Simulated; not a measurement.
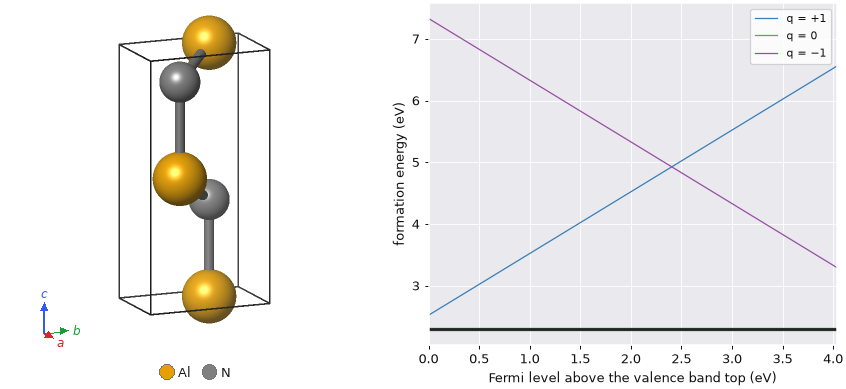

The plot gives the computed formation energy of each charge state against the Fermi level for substitution (removed Al, added B) in AlN. The thick line follows the lowest charge state; the axis spans the host's computed gap. The cell is drawn beside the plot.

The given structure:
```yaml
crystal:
  lattice:
    - [3.13020, 0.00000, 0.00000]
    - [-1.56510, 2.71080, 0.00000]
    - [0.00000, 0.00000, 5.01800]
  atoms:
    - { symbol: Al, position: [0.66667, 0.33333, 0.49920] }
    - { symbol: Al, position: [0.33333, 0.66667, 0.99920] }
    - { symbol: N, position: [0.66667, 0.33333, 0.88080] }
    - { symbol: N, position: [0.33333, 0.66667, 0.38080] }
```

Calculation: charge states of a point defect in a periodic supercell, each relaxed, energies over the elements' standard states with the Fermi level at the host's valence band top, point-charge and potential alignment terms added, no band filling term, levels over that top; plane waves with PAW datasets; energies extrapolated to zero smearing. Level: PBE, allowed.

host atoms in supercell 48; wave cutoff 420 eV; k mesh 2×2×2; occupations Gaussian; smearing width 0.01 eV; k shift (0.5, 0.5, 0.5) (mesh steps); start displacement 0 Å; defect kind substitution; removed element Al; added element B; defect place (0.6667, 0.3333, 0.4992) (fraction of the host cell vector); host gap 4.034 eV; static dielectric xx yy zz (8.3, 8.3, 9.84).

**Where do the charge transition levels lie?**

Of the charges run, 0 is the lowest at every Fermi level in the gap, so no transition level between them lies inside it.

**Which charge is stable in p-type, intrinsic and n-type conditions?**

Of the charges run, the lowest is 0 at the valence band top, 0 at mid-gap and 0 at the conduction band bottom, 4.03 eV higher.

Keep in mind: bands overlap; charged cell in a neutralising background; coarse k mesh; fractional moment from partly filled bands; narrow smearing for a metal; small supercell; starting moments lost; symmetry that the supercell leaves at the site kept.

The computed values:

```csv
charge,formation energy with the Fermi level at the valence band top (eV)
+1,2.52
0,2.29
-1,7.33
```

Wall times with 48 atoms in the input: PBE single point, 3.9 s; PBE relaxation (3 runs), 48 to 97 s each. They ran on 4 threads of Arm Neoverse V2. Launch command: `dft run input.yaml --threads 4 --pin off --max-ram 6144MiB --backend cpu --events-out ev --progress --plain --runs-dir out`. The times give a sense of scale, and aren't a controlled comparison. The machines were shared, and the program was a development build.
